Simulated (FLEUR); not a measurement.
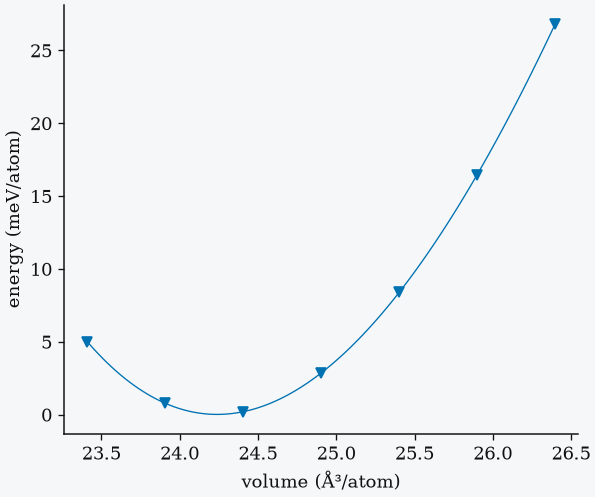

The figure shows the energy against volume for CdCl₂, space group R-3m (No. 166).

Cell as given: a = 6.230 Å, b = 6.230 Å, c = 6.230 Å, α = 36.00°, β = 36.00°, γ = 36.00°; 3 atoms.

Method: all-electron LAPW DFT, no spin polarisation; energies at scaled volumes of the given cell, shape and fractions fixed, counted from the fit's minimum, third-order Birch-Murnaghan fit (FLEUR MaX-R8.1 (later development tree)). Level: PBEsol.

```json
{"setting": "k mesh", "value": "8×8×8"}
{"setting": "occupations", "value": "Fermi–Dirac"}
{"setting": "smearing width", "value": "0.05 eV"}
{"setting": "potentials", "value": "all electron"}
{"setting": "program settings", "value": "basis FLAPW, kmax 5.08 1/bohr"}
```

What equilibrium volume and bulk modulus follow from the curve?

Answer. A third-order Birch–Murnaghan fit gives V0 = 24.24 Å³/atom, B0 = 52.7 GPa and B′ = 4.8.

Note: shape and atomic fractions are frozen while scaling, which makes layered, chain and framework solids too stiff.

The computed values:

```json
{"volume (Å³/atom)": "23.41", "energy (meV/atom)": "5.00"}
{"volume (Å³/atom)": "23.91", "energy (meV/atom)": "0.77"}
{"volume (Å³/atom)": "24.41", "energy (meV/atom)": "0.19"}
{"volume (Å³/atom)": "24.90", "energy (meV/atom)": "2.84"}
{"volume (Å³/atom)": "25.40", "energy (meV/atom)": "8.38"}
{"volume (Å³/atom)": "25.90", "energy (meV/atom)": "16.46"}
{"volume (Å³/atom)": "26.40", "energy (meV/atom)": "26.80"}
```
